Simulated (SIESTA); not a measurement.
## ZrSe$_{2}$: 7 runs along one coordinate

System: ZrSe$_{2}$ (P-3m1, 3 atoms in the cell).
Method: Kohn-Sham DFT of a periodic cell, PBEsol, PseudoDojo 0.4 standard, converted to PSML, no spin polarisation (SIESTA 5.4.2).

The 7 runs differ only in the geometry, by an even scaling of the cell at fixed fractional positions. The structure derives from an entry of the Crystallography Open Database.

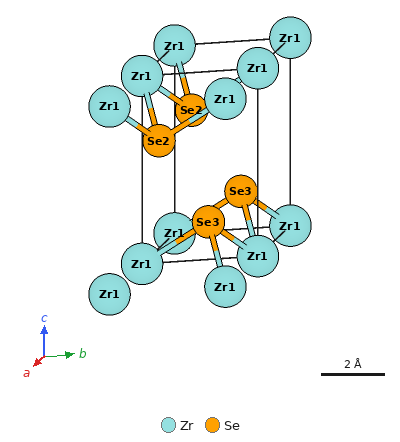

Figure 1. The structure of run 4 (ball-and-stick view of the cell of the calculation, repeated 2 × 1 × 1, seen slightly off an axis; atoms are numbered from 1 in the order of the input). An atom can appear more than once, as a periodic image.

### Input of run 4
```
SystemName                      ZrSe2
SystemLabel                     ZrSe2
NumberOfSpecies                 2
NumberOfAtoms                   3
%block ChemicalSpeciesLabel
  1  40 Zr
  2  34 Se
%endblock ChemicalSpeciesLabel

LatticeConstant                 1.0 Ang
%block LatticeVectors
     3.7980000000     0.0000000000     0.0000000000
    -1.8990000000     3.2891644836     0.0000000000
     0.0000000000     0.0000000000     6.1920000000
%endblock LatticeVectors
AtomicCoordinatesFormat         Fractional
%block AtomicCoordinatesAndAtomicSpecies
     0.0000000000     0.0000000000     0.0000000000  1  Zr
     0.6666666667     0.3333333333     0.7500000000  2  Se
     0.3333333333     0.6666666667     0.2500000000  2  Se
%endblock AtomicCoordinatesAndAtomicSpecies

%block kgrid.MonkhorstPack
    8   0   0  0.0
    0   8   0  0.0
    0   0   5  0.0
%endblock kgrid.MonkhorstPack
XC.Functional                   GGA
XC.Authors                      PBEsol
PAO.BasisSize                   DZP
PAO.EnergyShift                 0.003 Ry
Mesh.Cutoff                     800 Ry
OccupationFunction              FD
ElectronicTemperature           0.05 eV
MaxSCFIterations                120
SCF.MustConverge                false
SCF.Mixer.Method                Pulay
SCF.Mixer.Weight                0.25
SCF.Mixer.History               8
SCF.DM.Tolerance                5.0e-05
SCF.H.Tolerance                 1.0e-03 eV
WriteForces                     true
Charge.Mulliken                 end
%block PAO.Basis
  Zr 5
  n=4 0 2
    3.497 0.000
  n=5 0 2
    8.986 0.000
  n=4 1 2
    4.065 0.000
  n=5 1 1
    8.986
  n=4 2 2
    7.326 0.000
  Se 4
  n=4 0 2
    5.129 0.000
  n=4 1 2
    6.708 0.000
  n=3 2 2
    2.662 0.000
  n=4 2 1
    6.708
%endblock PAO.Basis
```

Command:
```bash
siesta < ZrSe2.fdf > ZrSe2.out 2>&1
```

Run 6 differs from it as follows:
```diff
-     3.7980000000     0.0000000000     0.0000000000
-    -1.8990000000     3.2891644836     0.0000000000
-     0.0000000000     0.0000000000     6.1920000000
+     3.8479794157     0.0000000000     0.0000000000
+    -1.9239897079     3.3324479273     0.0000000000
+     0.0000000000     0.0000000000     6.2734830285
```

### Results, with one run withheld

| run | volume per atom (Å³) | free energy per atom, from the lowest run given (meV) | pressure (GPa) | gap on the mesh (eV) |
| --- | --- | --- | --- | --- |
| 1 | 24.237 | 30.61 | 6.29 | 0.23 |
| 2 | 24.753 | 13.96 | 4.11 | 0.25 |
| 3 | 25.268 | 3.97 | 2.12 | 0.27 |
| 4 | 25.784 | 0.00 | 0.35 | 0.30 |
| 5 | 26.300 | 1.53 | −1.25 | 0.32 |
| 6 | 26.815 | ? | ? | ? |
| 7 | 27.331 | 18.81 | −4.03 | 0.35 |

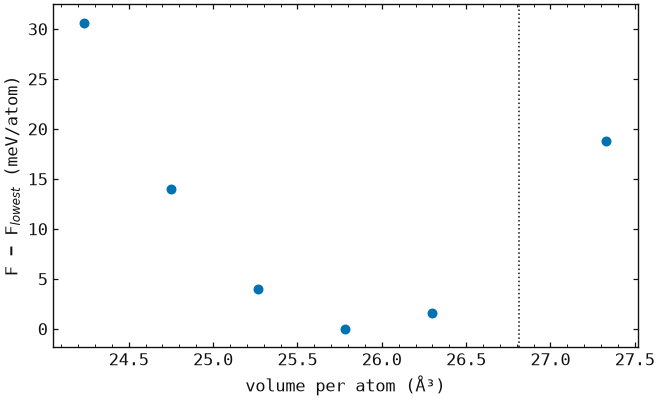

Figure 2. Free energy per atom of the runs given; the dotted line marks run 6.

What should run 6 give?

A cubic polynomial in V^(−2/3) (the Birch–Murnaghan form), fitted to the 6 runs given, misses them by at most 0.02 meV per atom. With x = V^(−2/3) − 0.11519 Å⁻², it reads F = 0.90718 + 2163.6 x + 1.159e+06 x² + 3.4337e+05 x³ (meV per atom). At run 6 it gives 7.93 meV per atom, and the run itself gives 7.98. The slope of the fit gives a pressure −dF/dV of −2.71 GPa there, and the run prints −2.70 GPa. The fit has its minimum at 25.893 Å³ per atom, where V d²F/dV² gives 83.1 GPa. Cell shape and fractional positions are held, so this is the stiffness under even scaling; the relaxed bulk modulus wasn't computed and can be far lower in a crystal of layers, chains or molecules like this one. The gap on the mesh goes, without turning, from 0.23 eV in run 1 to 0.35 eV in run 7; run 6 has 0.33 eV. These are gaps of this functional on this mesh, which can miss the band edges; they aren't the measured gap.

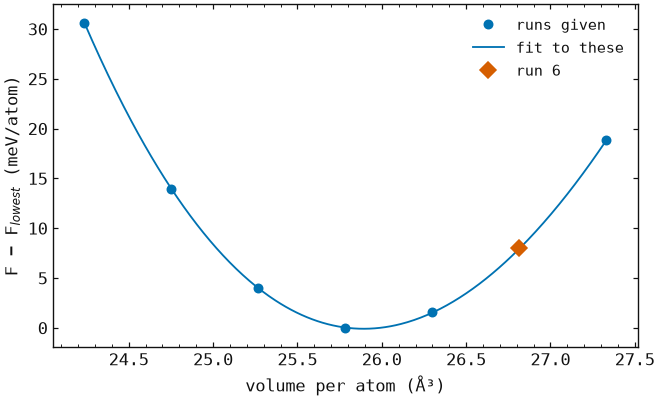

Figure 3. The fit and the withheld run.

### Some lines of the output (run 6)
```
[...]
outcell: Cell volume (Ang**3)        :     80.4461
stepf: Fermi-Dirac step function
siesta: Etot    =     -7968.846722
siesta: FreeEng =     -7968.846723
        iscf     Eharris(eV)        E_KS(eV)     FreeEng(eV)     dDmax    Ef(eV) dHmax(eV)
siesta: E_KS(eV) =            -7970.4543
siesta: E_KS - E_eggbox =     -7970.4543
siesta: Etot    =     -7970.454294
siesta: FreeEng =     -7970.454916
siesta:         Fermi =      -5.381153
siesta: Cell volume =         80.446071 Ang**3
    Orbital volume contribution        =           3.188811 eV
```

Notes: Points of doubt noted for this run: mulliken charges mean little with such far-reaching orbitals. With a small basis of atomic orbitals these values can differ much from converged plane-wave results.

Timing: 7 timed runs behind this (PBEsol single point; inputs of 3 atoms) took 52 to 63 s of wall time each (median 57 s), on one thread of Arm Neoverse V2. The hosts were shared with other jobs.
